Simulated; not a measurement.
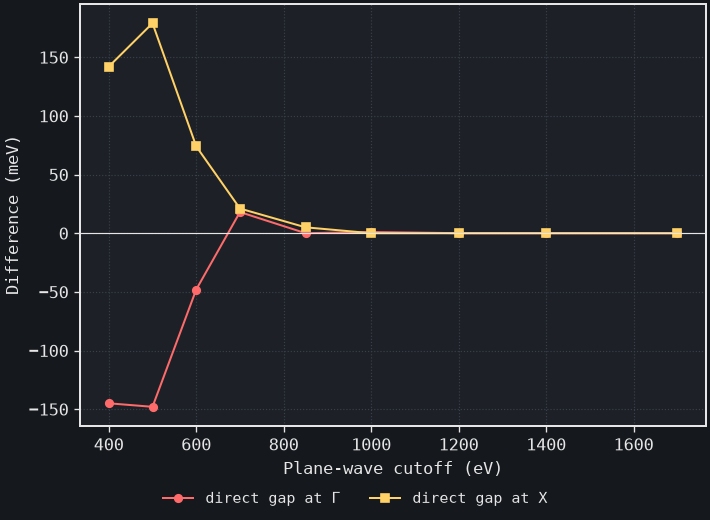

Gaps of KF, space group P1 (No. 1), 2 atoms in the cell, atoms moved at random, drawn with an rms of 0.05 Å (a = 3.78 Å, b = 3.78 Å, c = 3.78 Å, α = 60.00°, β = 60.00°, γ = 60.00°) as the plane-wave cutoff is raised, all else fixed. The plot shows differences from the last run. In reduced coordinates of the cell that was run, X is (0.5, 0, 0.5). Method: PBE, PseudoDojo standard (PBE files), no spin polarisation, no spin-orbit coupling, 6×6×6 k mesh, Methfessel-Paxton smearing of 0.1 eV.

Which plane-wave cutoff is enough for 10 meV?

Answer. The direct gap at Γ starts −145 meV from the last run and stays within 10 meV of it from 850 eV on. The direct gap at X starts +142 meV from the last run and stays within 10 meV of it from 850 eV on. The approach isn't monotonic.

```csv
plane-wave cutoff,direct gap at Γ (eV),direct gap at X (eV)
400 eV,6.054,8.435
500 eV,6.051,8.472
600 eV,6.151,8.367
700 eV,6.217,8.314
850 eV,6.199,8.298
1000 eV,6.200,8.293
1200 eV,6.199,8.293
1400 eV,6.199,8.293
1700 eV,6.199,8.293
```

LDA, GGA and most meta-GGA functionals understate gaps.

Time and hardware: 9 timed runs behind this needed 2.8 to 18 s of wall time each (median 7.2 s), on 2 threads of Arm Neoverse V2. Launch command: `dft run input.yaml --threads 2 --pin off --max-ram 5632MiB --backend cpu --events-out ev --progress --plain --runs-dir out`. The hosts were shared, so the times are rough. The program was a development build.
